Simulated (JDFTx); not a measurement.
System: KCl, space group Fm-3m (No. 225).

Structure:
```
CELL_PARAMETERS angstrom
0.00000 3.12101 3.12101
3.12101 0.00000 3.12101
3.12101 3.12101 0.00000
ATOMIC_POSITIONS crystal
K 0.00000 0.00000 0.00000
Cl 0.50000 0.50000 0.50000
```

How it was computed, with JDFTx 1.7.0 (patched build): plane-wave DFT, no spin polarisation; elastic constants in Voigt order on the axes of the given cell. Level: PBEsol.

k mesh 7×7×7; occupations Fermi–Dirac; smearing width 0.05 eV; potentials PseudoDojo SR PBEsol 0.4.1 standard; wave cutoff 1007 eV; density cutoff 8055 eV.

What does the calculation give for the Young's modulus as a surface whose radius and colour give its value in each direction?

Over all directions E runs from 17.2 to 41.8 GPa, a ratio of 2.4. E is 41.8 GPa along x, y and z alike, and 17.2 GPa along the body diagonal x + y + z. The Hill averages are K = 18.7 GPa and G = 10.0 GPa; K/G = 1.87.

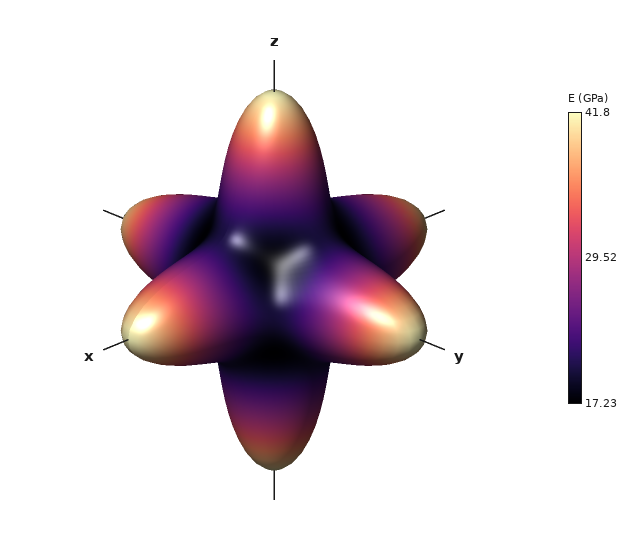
